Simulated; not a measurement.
The calculation's input:

```
crystal:
  lattice:
    - [3.79799802, 0.0, 0.0]
    - [-1.89899901, 3.28916277, 0.0]
    - [0.0, 0.0, 6.19199991]
  atoms:
    - { symbol: Zr, position: [0.0, 0.0, 0.0] }
    - { symbol: Se, position: [0.33333333, 0.66666667, 0.25] }
    - { symbol: Se, position: [0.66666667, 0.33333333, 0.75] }
basis:
  ecutwfc: 420
kpoints:
  mp_grid: { grid: [12, 12, 6] }
hamiltonian:
  xc: pbe
scf:
  occupations: { method: gaussian, width: 0.02 }
output:
  forces: true
  stress: true
  eigenvalues: true
  write_density: true
  write_potential: true
  elf: true
  volumetric_format: npy
relax:
  adjacent_minimum: "off"
  f_tol: 0.01
  max_steps: 80
  cell: { stress_tol: 0.05 }
```

Run with:

```sh
dft run input.yaml --threads 1 --pin off --max-ram 2560MiB --backend cpu --events-out ev --progress --plain --runs-dir out
```

Below, planes, directions and counts refer to the conventional cell (a = 3.80 Å, b = 3.80 Å, c = 6.82 Å, α = 90.00°, β = 90.00°, γ = 120.00°).

The fields are those of the relaxed geometry.

Space group P-3m1; a structure taken from a database or generated by program, which may or may not match a known phase.

The calculation used an electronic-structure code, DFT PBE, scalar-relativistic, plane waves, PAW.

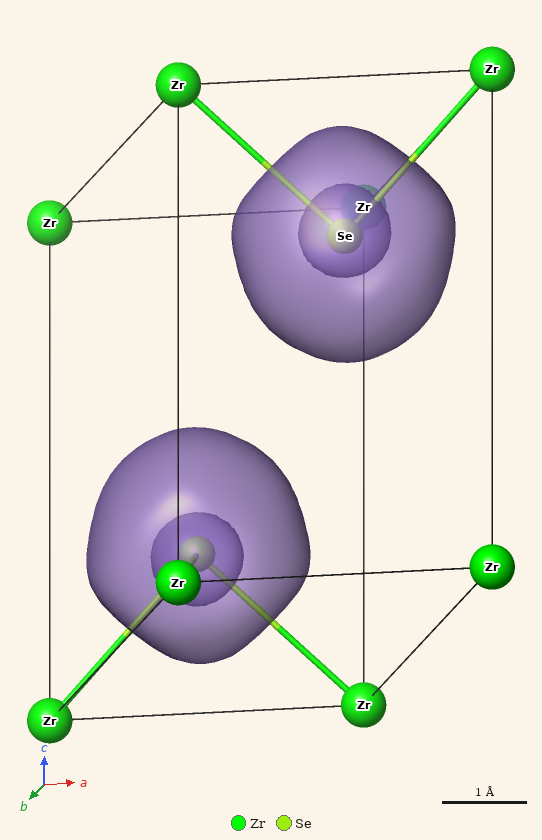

ZrSe2. Isosurface of the electron localisation function at 0.65 (purple), seen at an oblique angle. Core shells and regions of very low density are left out. Sticks mark near contacts.

> Describe the localisation domains.

The surface consists of two regions wrapped around Se (the valence shell of each), counted in one cell of 3 atoms. Any copies at cell faces, edges or corners count once. Profiles from the grid: Zr–Se (2.70 Å): the ELF is about 0.45 at the midpoint.

> Does the calculation give a band gap?

It is gapped, with a Kohn–Sham gap of 0.40 eV at the computed k-points (the band edges may lie off the mesh, which would make the gap smaller).

Time and hardware: the PBE cell relaxation behind this (3 atoms in its input) took 63 s on one thread of Intel Xeon 6975P-C (Granite Rapids), with a peak memory of 0.52 GiB. The host was shared with other jobs. The program was a development build.
